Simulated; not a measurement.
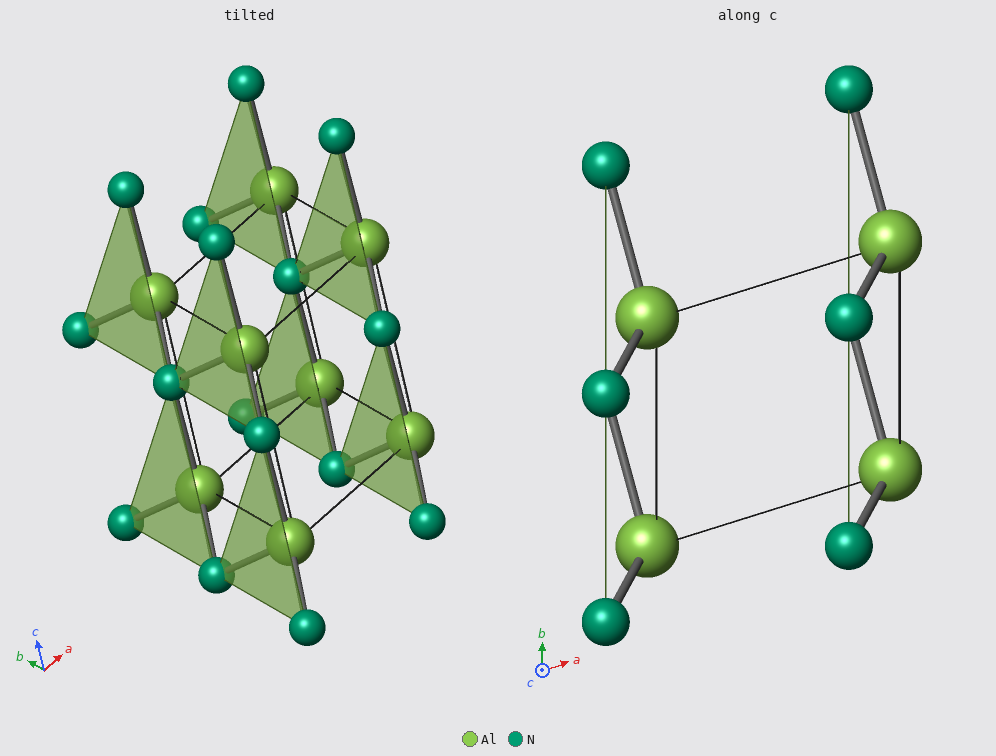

The structure above is drawn in polyhedral style and viewed slightly off an axis and along the c axis. Thin lines show the simulation cell, with boundary atoms drawn in all their periodic places. Some neighbours outside the box are added.

The input file of the run:
```yaml
crystal:
  lattice:
    - [-0.1747194848, 2.1975124797, 2.1975124797]
    - [2.022792995, 0.0, 2.022792995]
    - [2.022792995, 2.022792995, 0.0]
  atoms:
    - { symbol: Al, position: [-0.0396532948, 0.0132177649, 0.0132177649] }
    - { symbol: "N", position: [0.7896532948, 0.7367822351, 0.7367822351] }
basis:
  ecutwfc: 420
kpoints:
  mp_grid: { grid: [10, 10, 10] }
hamiltonian:
  xc: pbesol
scf:
  occupations: { method: gaussian, width: 0.02 }
output:
  forces: true
  stress: true
  eigenvalues: true
  populations: true
```
Run as:
```sh
dft run input.yaml --threads 1 --pin off --max-ram 1331MiB --backend cpu --events-out ev --progress --plain --runs-dir out
```

The numbers come from DFT PBEsol, scalar-relativistic, plane waves, PAW, using a cutoff energy of 420 eV, a 10×10×10 mesh of k-points, Gaussian smearing of 0.02 eV, no spin polarisation.

Q: Predict the gap.

A: An insulator at this level, with a gap of 3.35 eV on the k-mesh (the true edges may lie between mesh points, so the gap can be somewhat smaller).

Q: What pressure does the calculation give for this cell?

A: The computed pressure is 50.1 GPa (compressed: it would expand).

It derives from a structure listed in the Materials Project. The cell was then strained or its atoms displaced on purpose. It went into a calculation with the program.

At this level of theory the cell isn't at rest (compressed, at 50 GPa and force components up to 1.7 eV/Å), so its distances can differ from those at equilibrium, the more so the softer the solid.

Timing: the PBEsol single point behind this (2 atoms in its input) took 1 s (wall time) on one thread (processor not recorded). The program was a development build.
